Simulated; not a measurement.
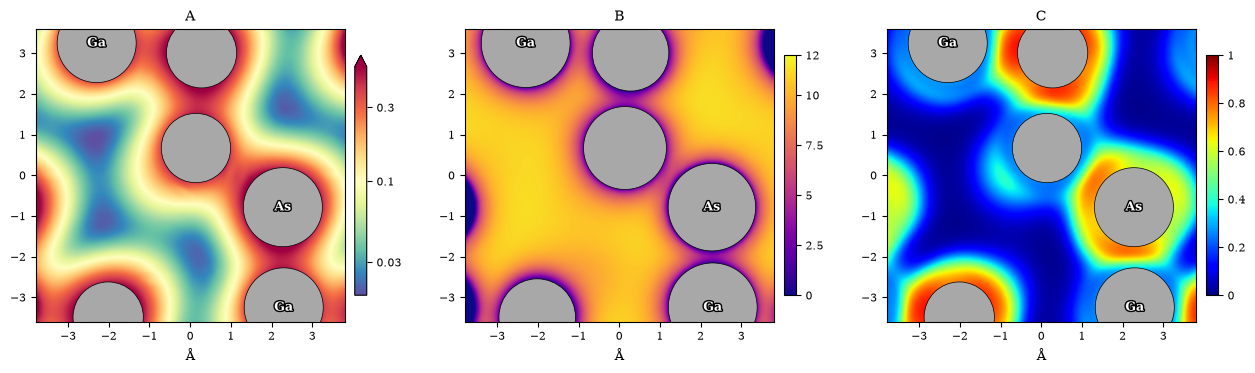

Ga₂AsP: 3 fields on the (11̄0) plane of the conventional cell, with unlabelled colour scales. Grey discs cover the atomic cores.

Space group P1; a cell that goes back to a database of computed crystals (as listed there, or changed since), not necessarily the ambient phase; not relaxed (largest force 1.1 eV/Å); PAW files of the earlier set (soft_1).

Method: DFT PBE, scalar-relativistic, plane waves, PAW.

Match the panels to the quantities (electron localisation function, electrostatic potential energy of an electron and valence pseudo-density).

Answer. Panel A: valence pseudo-density. Panel B: electrostatic potential energy of an electron (low next to the atoms, rising into the space between them). Panel C: electron localisation function.

The PBE single point behind this (4 atoms in its input) took 67 s of wall time on one thread of Intel Xeon Platinum 8488C (Sapphire Rapids), with a peak memory of 0.93 GiB. The host was shared, and the program was a development build.
